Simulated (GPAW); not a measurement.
This input was run:

```python
from ase import Atoms
from ase.dft.bandgap import bandgap
from ase.io import write
from ase.units import GPa
from gpaw import GPAW, PW, setup_paths

setup_paths.insert(0, '.')

atoms = Atoms(['Ba', 'Fe', 'O', 'O', 'O'],
              cell=[[4.02, 0.0, 0.0],
                    [0.0, 4.02, 0.0],
                    [0.0, 0.0, 4.02]],
              scaled_positions=[[0.0, 0.0, 0.0],
                                [0.5, 0.5, 0.5],
                                [0.5, 0.0, 0.5],
                                [0.0, 0.5, 0.5],
                                [0.5, 0.5, 0.0]],
              pbc=True)
atoms.set_initial_magnetic_moments([0.0, 3.0, 0.0, 0.0, 0.0])

calc = GPAW(mode=PW(800),
            xc='PBEsol',
            kpts={'size': (7, 7, 7), 'gamma': True},
            occupations={'name': 'fermi-dirac', 'width': 0.05},
            nbands=33,
            convergence={'density': 1e-05, 'energy': 1e-05},
            maxiter=150,
            txt='gpaw.txt')
atoms.calc = calc
energy = atoms.get_potential_energy()
forces = atoms.get_forces()
stress = atoms.get_stress()
calc.write('gs.gpw')
write('result.traj', atoms)
print(f'Energy: {energy:.6f} eV')
print('Forces (eV/A):')
print(forces.round(4))
print('Stress (GPa):', (stress / GPa).round(3))
print('Moments:', calc.get_magnetic_moments().round(3))
print('Fermi level:', round(calc.get_fermi_level(), 4), 'eV')
print(f'Gap: {bandgap(calc)[0]:.4f} eV, direct: {bandgap(calc, direct=True)[0]:.4f} eV')

path = atoms.cell.bandpath('GXMGRX,MR', npoints=60, eps=1e-4)
bs_calc = calc.fixed_density(kpts=path, symmetry='off', nbands=49,
                             convergence={'bands': 'CBM+6.0', 'eigenstates': 1e-6}, txt='bands.txt')
bs = bs_calc.band_structure()
bs.write('bs.json')
print(f'Gap on the path: {bandgap(bs_calc)[0]:.4f} eV')
```

System: cubic perovskite-type BaFeO₃, space group Pm-3m, 5 atoms in the cell.

Level of theory: PBEsol, PAW data sets generated in the run's folder for this functional, collinear spin, ferromagnetic start, no spin-orbit coupling, 7×7×7 k mesh, 800 eV cutoff, Fermi-Dirac smearing of 0.05 eV; code GPAW 26.7.0.

What does the calculation give for the electronic structure? The path is Γ–X–M–Γ–R–X|M–R.

A metal: 2 spin-up and 3 spin-down bands cross the Fermi level along this path. Bands cross the Fermi level on every line of the path. At R the nearest levels lie 0.18 eV below and 1.48 eV above the Fermi level.

The run ends ferromagnetic, with 3.86 μB a cell. A cell with one magnetic atom can't hold antiferromagnetic order, which such compounds often take. Semilocal functionals often make such compounds metallic where correlation or magnetic order opens a gap, which also shifts bond lengths. The cell is at −10 GPa in this functional. Bands are joined in order of energy, so crossings between the computed points show as kinks or gaps.

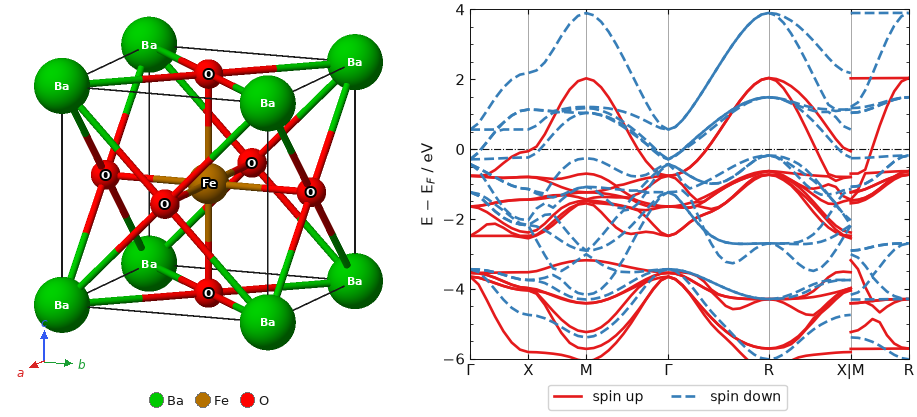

Band structure, beside the structure. Energies are counted from the Fermi level.

Time and hardware: the PBEsol band structure behind this (5 atoms in its input) took 5.4 min (wall time) on one thread of Intel Xeon Platinum 8259CL (Skylake/Cascade Lake). The host was shared, so the time is rough.
